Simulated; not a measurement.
System: BN.

Input

```
crystal:
  lattice:
    - [1.2511217832, 0.7223354983, 3.3729344033]
    - [-1.2511217832, 0.7223354983, 3.3729344033]
    - [0.0, -1.4446709966, 3.3729344033]
  atoms:
    - { symbol: "N", position: [0.6672382, 0.6672382, 0.6672382] }
    - { symbol: B, position: [0.0003288, 0.0003288, 0.0003288] }
hamiltonian:
  xc: pbe0
  pseudopotentials: { kind: paw }
kpoints:
  mp_grid: { grid: [6, 6, 6] }
  band_path:
    path:
      - [[0.0, 0.0, 0.0], [0.5, 0.0, 0.0], [0.5, 0.1972419765, -0.1972419765]]
      - [[0.8027580235, 0.5, 0.1972419765], [0.5, 0.5, 0.5], [0.0, 0.0, 0.0], [0.3486209883, 0.0, -0.3486209883]]
      - [[0.6513790117, 0.3486209883, 0.0], [0.5, 0.5, 0.0], [0.6513790117, 0.6513790117, 0.1972419765], [0.5, 0.5, 0.5]]
      - [[0.5, 0.0, 0.0], [0.8027580235, 0.3486209883, 0.3486209883]]
    npoints: 4
scf:
  occupations: { method: fermi_dirac, width: 0.05 }
  n_extra_bands: 6
output:
  forces: true
  stress: true
  eigenvalues: true
  fatbands: false
  write_density: true
  write_potential: true
  elf: true
  volumetric_format: npy
```

Launched as:

```sh
dft run input.yaml --threads 2 --pin off --max-ram 5632MiB --backend cpu --events-out ev --progress --plain --runs-dir out
```

Below, planes, directions and counts refer to the conventional cell (a = 2.50 Å, b = 2.50 Å, c = 10.12 Å, α = 90.00°, β = 90.00°, γ = 120.00°).

Space group R3m; a structure from a database of computed crystals, not necessarily the ambient phase.

Computed with Kohn-Sham DFT of a periodic cell, PBE0, built-in PAW.

**What can the converged valence pseudo-density and electron localisation function tell about the bonding?**

B–N (1.44 Å): the density is about 1.8 e/Å³ at the midpoint; the ELF peaks at about 0.95 between the atoms (a shared but strongly polarised pair).

**Does the calculation make it a metal, or give it a gap?**

It is gapped, with a Kohn–Sham gap of 6.3 eV on the k-point mesh, an upper bound to the gap of this method.

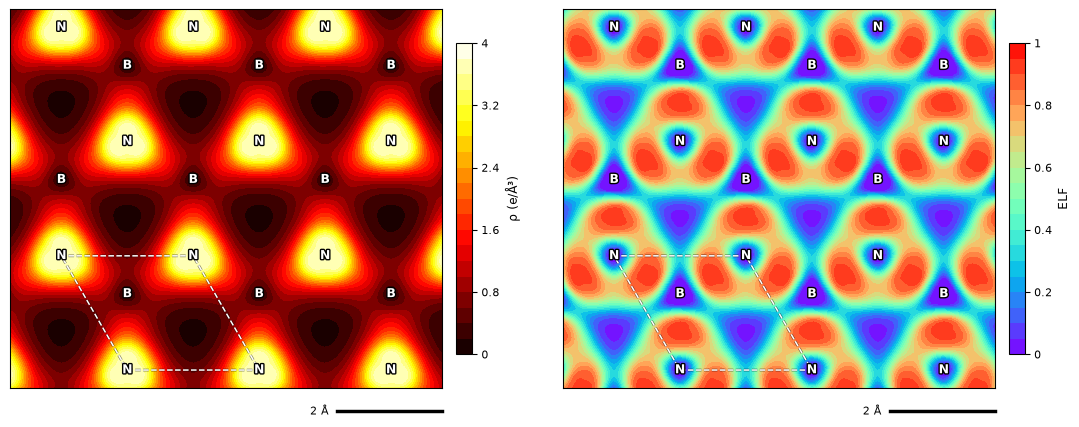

Computed valence pseudo-density and electron localisation function on the (001) plane of the conventional cell, in this order. 

The density is the valence pseudo-density of a PAW calculation; it isn't the true density close to the nuclei.

The PBE0 band structure behind this (2 atoms in its input) took 82 s on 2 threads of Intel Xeon Platinum 8259CL (Skylake/Cascade Lake), with a peak memory of 0.71 GiB. The host was shared with other jobs. The program was a development build.
